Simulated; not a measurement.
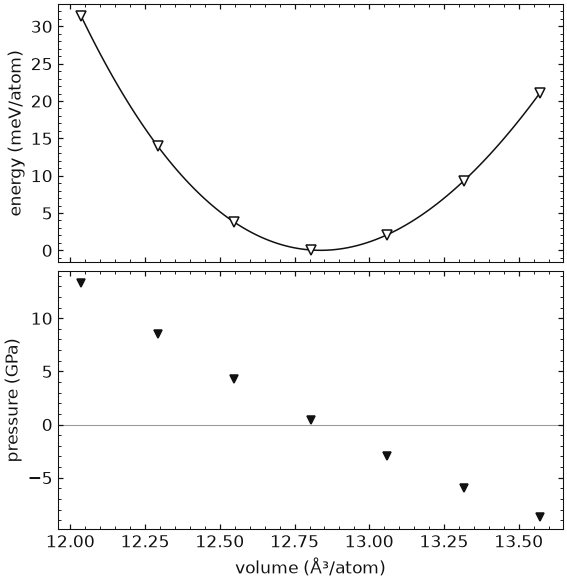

Caption: Energy and pressure against volume for CoSi₂, space group Fm-3m (No. 225).

A third-order Birch–Murnaghan fit gives V0 = 12.84 Å³/atom, B0 = 178 GPa and B′ = 4.6. The energy is 31.40 meV/atom at volume 12.04 Å³/atom and 21.13 meV/atom at 13.57 Å³/atom; the lowest computed point is at volume 12.80 Å³/atom (0.04 meV/atom). The pressure falls from 13.32 GPa at volume 12.04 Å³/atom to −8.74 GPa at 13.57 Å³/atom, and changes sign near 12.84 Å³/atom.

How it was computed, with an electronic-structure code: plane-wave DFT, collinear spins; energies at scaled volumes of the given cell, shape and fractions fixed, counted from the fit's minimum, third-order Birch-Murnaghan fit. Level: PBE, collinear spin.

k mesh 9×9×9; occupations Fermi–Dirac; smearing width 0.05 eV; potentials built-in PAW; wave cutoff 420 eV; density cutoff 1680 eV.

Cell as given: a = 3.787 Å, b = 3.787 Å, c = 3.787 Å, α = 60.00°, β = 60.00°, γ = 60.00°; 3 atoms.

The PBE equation of state behind this (3 atoms in its input) took 18 s of wall time on 2 threads of AMD EPYC 7R43 (Zen 3). The host was shared with other jobs. The program was a development build.
